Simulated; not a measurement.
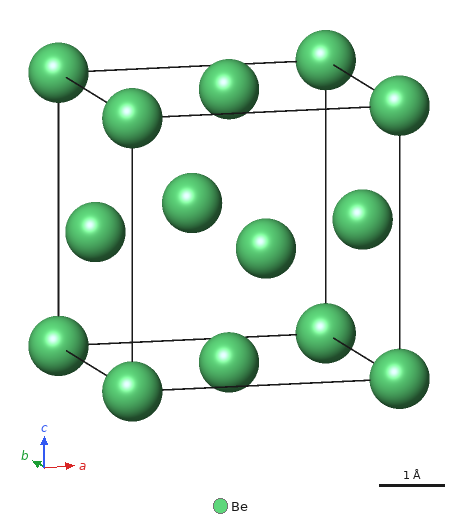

This is a symmetric starting cell of Be (made from another compound by putting Be in place of Ba). A ball-and-stick model of the conventional cell (4 times the calculation's cell), seen slightly off an axis. Lengths and directions refer to the drawn axes.

Theory: DFT PBE, scalar-relativistic, plane waves, PAW. Settings: plane-wave cutoff 420 eV; k-point mesh 16 × 16 × 16; occupations gaussian; smearing width 0.1 eV; no spin polarisation.

The variant: All lengths are scaled by +1.0 % (volume +3.0 %), the atoms keeping their fractional coordinates. No relaxation follows. The starting cell wasn't computed here and needn't be at equilibrium, so the pressure needn't be due to the change alone.

What does the calculation give for the changed structure?

Answer. The pressure is −20.5 GPa (not all of it need come from the change, since the unchanged cell can be under pressure at this level too). All forces vanish by symmetry. The space group stays Fm-3m (No. 225).

Time and hardware: the PBE single point behind this took 5.6 s of wall time on one thread (processor not recorded). The command was `dft run input.yaml --threads 1 --pin off --max-ram 1331MiB --backend cpu --events-out ev --progress --plain --runs-dir out`. The program was a development build.
